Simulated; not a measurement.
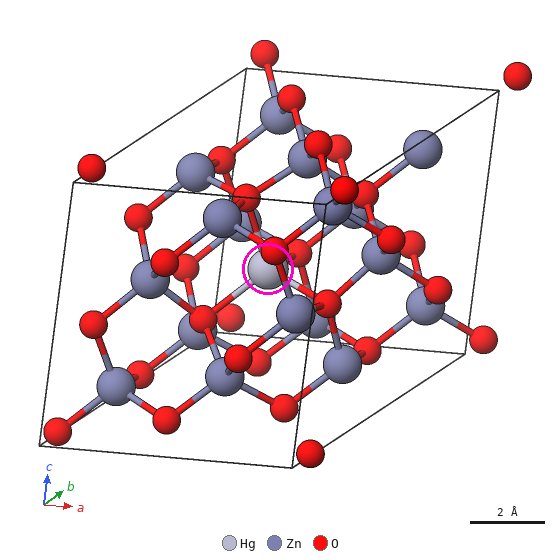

This ball-and-stick model is shown from a general direction. The edges of the supercell are marked. The host is ZnO, in a cell of 36 sites, and the cell is neutral. A ring marks the defect's site.

**What kind of defect was put in?**

Mercury on a zinc site (a substitutional impurity). It is bonded to four O in a tetrahedral arrangement at about 2.2 Å.

The atoms were relaxed in the host's cell with DFT PBE, scalar-relativistic, plane waves, PAW.

Cost: the PBE relaxation behind this (36 atoms in its input) took 35 s of wall time on 8 threads of Arm Neoverse V1, with a peak memory of 1.3 GiB. The machine was shared with other jobs. The program was a development build.
